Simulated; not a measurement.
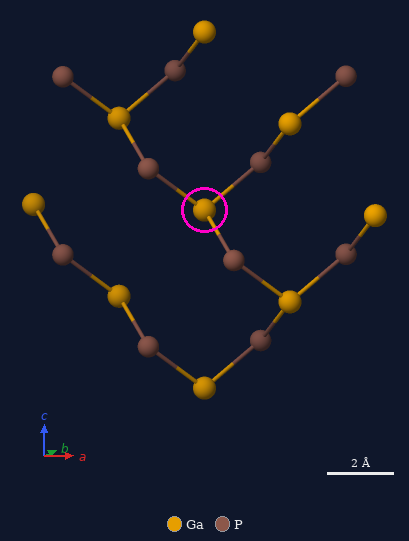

Perfect GaP. Style: ball-and-stick. Shown: the atoms within 6.0 Å of one point, in a slice 3.4 Å thick across the line of sight, slightly off an axis.

The calculation used DFT PBE, scalar-relativistic, plane waves, PAW. Set-up: plane-wave cutoff 420 eV; k-point mesh 2 × 2 × 2; occupations gaussian; smearing width 0.01 eV; mesh shifted by (0.5, 0.5, 0.5); collinear spin. The cell is small and the k-mesh coarse, so the numbers are rough. A uniform background neutralises the charged cell. The axes drawn are those of the host's conventional cell.

A gallium atom is replaced by copper at the ringed place, in charge state −1. The supercell has 32 sites, and the atoms are relaxed at the host's cell.

> How do the neighbours respond?

In the host the Ga atom has 4 P at 2.38 Å; the Cu atom ends with 4 P at 2.30 Å. Of the host's atoms, a phosphorus atom moves furthest from its site, by 0.08 Å.

The relaxed defect, seen from the same direction:

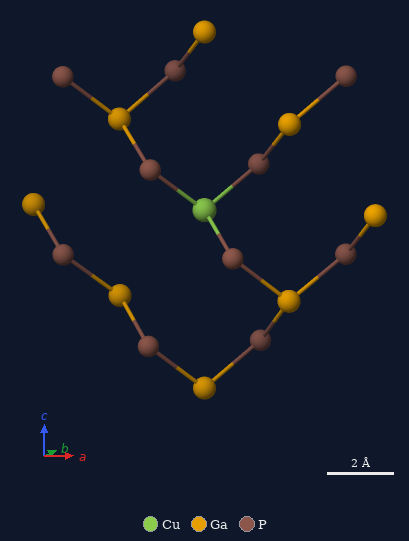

Wall times with 32 atoms in the input, where recorded: PBE single point, 14 s; PBE relaxation, 1.9 min. They ran on 4 threads of Arm Neoverse V1. Each time covers all that its run computed. The machines were shared with other jobs. The program was a development build.
